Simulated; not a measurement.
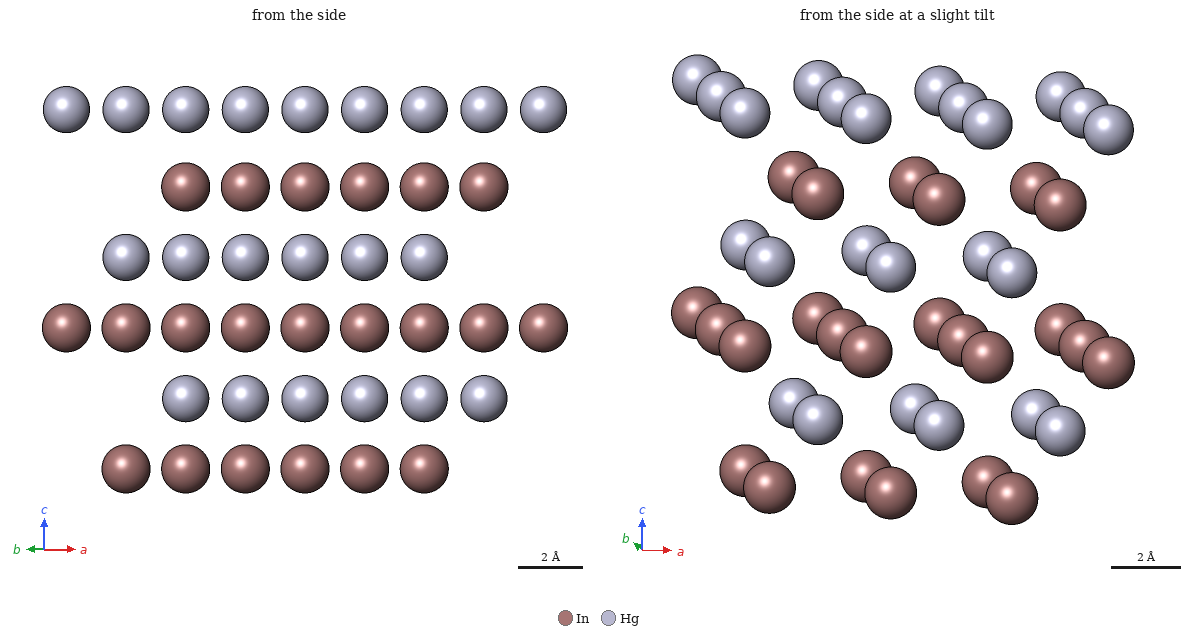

A spheres-only picture of a periodic slab, seen from the side and from the side at a slight tilt. The surface normal points up in side views; the vacuum is left out. 3×2 cells are drawn in the plane, with atoms at the edges repeated.

The cell holds 3 In, 3 Hg. The slab was cut from bulk InHg (R-3m).

**What do the upper and lower surfaces expose?**

The top face ends in Hg, the bottom face in In. The faces differ, so the slab can carry a dipole.

**What is its extent along the surface normal?**

About 11 Å from the lowest to the highest atom.

**How are the atomic planes stacked?**

Six planes: Hg / In / Hg / In / Hg / In.

**Give the Miller indices of the face.**

(0 0 1).

Results below were computed with DFT PBE, scalar-relativistic, plane waves, PAW; the settings were a cutoff energy of 420 eV, 9×9×1 k-points, Gaussian smearing of 0.1 eV, no spin polarisation.

**What is the work function on either side?**

4.15 eV at the top and 3.72 eV at the bottom.

It goes back to a structure based on an entry of the Crystallography Open Database, from which, or from its relaxed cell, a slab was cut. The atoms were relaxed in a fixed cell with the program, DFT PBE, scalar-relativistic, plane waves, PAW.

The PBE relaxation behind this (6 atoms in its input) took 91 s on one thread (processor not recorded). The program was a development build.
